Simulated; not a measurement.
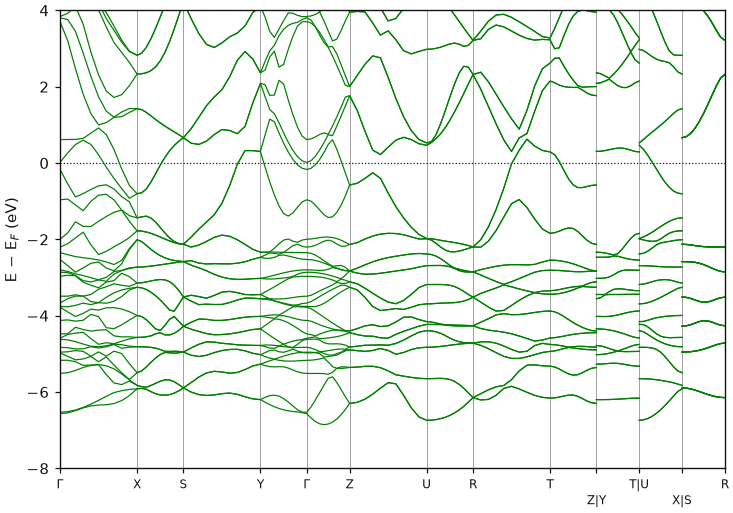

Band structure. Energies are counted from the Fermi level.

Which Bravais lattice do the labels of the path belong to?

A primitive orthorhombic lattice: the path Γ–X–S–Y–Γ–Z–U–R–T–Z|Y–T|U–X|S–R runs through the special points of its Brillouin zone.

Calculation on PdGe, space group Pnma, 8 atoms in the cell; a = 5.78 Å, b = 3.48 Å, c = 6.26 Å, α = 90.00°, β = 90.00°, γ = 90.00°.

Computed with an electronic-structure code: PBEsol, built-in PAW, no spin polarisation, no spin-orbit coupling, 5×8×5 k mesh, 420 eV cutoff, Fermi-Dirac smearing of 0.05 eV.

Metal, semiconductor or insulator?

A metal: 4 bands cross the Fermi level along this path.

The PAW data sets were made with another functional. The cell is at 4 GPa in this functional. Bands are joined in order of energy, so crossings between the computed points show as kinks or gaps. In reduced coordinates of the cell that was run, X is (0, −0.5, 0), S is (−0.5, −0.5, 0), Y is (−0.5, 0, 0), Z is (0, 0, −0.5), U is (0, −0.5, −0.5), R is (−0.5, −0.5, −0.5) and T is (−0.5, 0, −0.5).

Run time: the PBEsol band structure behind this (8 atoms in its input) took 12 s of wall time on 4 threads of Intel Xeon 6975P-C (Granite Rapids), with a peak memory of 0.99 GiB. The host was shared, so the time is rough. The program was a development build.
